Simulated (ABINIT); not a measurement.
**ScS: density, localisation and related maps**

```
Sc S
1.0
     5.16600    0.00000    0.00000
     0.00000    5.16600    0.00000
     0.00000    0.00000    5.16600
Sc S
4 4
Cartesian
  2.5830 0.0000 0.0000
  0.0000 2.5830 0.0000
  0.0000 0.0000 2.5830
  2.5830 2.5830 2.5830
  0.0000 0.0000 0.0000
  2.5830 2.5830 0.0000
  2.5830 0.0000 2.5830
  0.0000 2.5830 2.5830
```

Space group Fm-3m.

Theory: ABINIT Kohn-Sham DFT of a periodic cell, PBE0-1/3, SPMS NC PBE v1.0 in ABINIT.

In a pseudopotential calculation such maps are meaningful between the atoms, not at the nuclei.

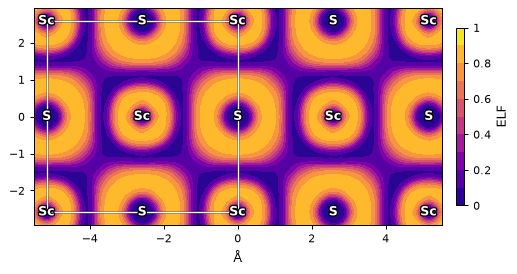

Figure 1. Electron localisation function on the (001) plane of the conventional cell.

### Interpret the plot.

Atoms in the plane: Sc and S. Sc–S (2.58 Å): the ELF peaks at about 0.85 in the valence shell of S, 0.8 Å from its nucleus, and is about 0.30 at the midpoint. The features right at Sc lie inside the core regions, where the map follows smoothed inner orbitals and isn't to be read closely.

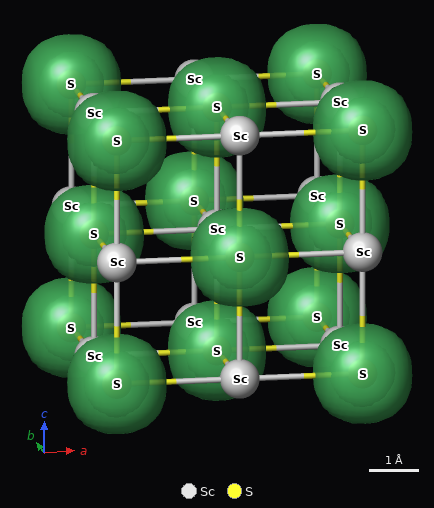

Figure 2. Isosurface of the ELF at 0.8 (green), seen slightly off an axis. Core shells and regions of very low density are left out. Sticks mark near contacts.

### Where are the electrons localised?

The surface consists of four regions wrapped around S (the valence shell of each), counted in one cell of 8 atoms. Any copies at cell faces, edges or corners count once.

Timing: the PBE0-1/3 single point behind this (2 atoms in its input) took 11 min of wall time on 4 MPI ranks of Arm Neoverse N1. Command: `mpirun --bind-to none -np 4 abinit run.abi > log 2>&1`. The host was shared with other jobs, which can slow a run.
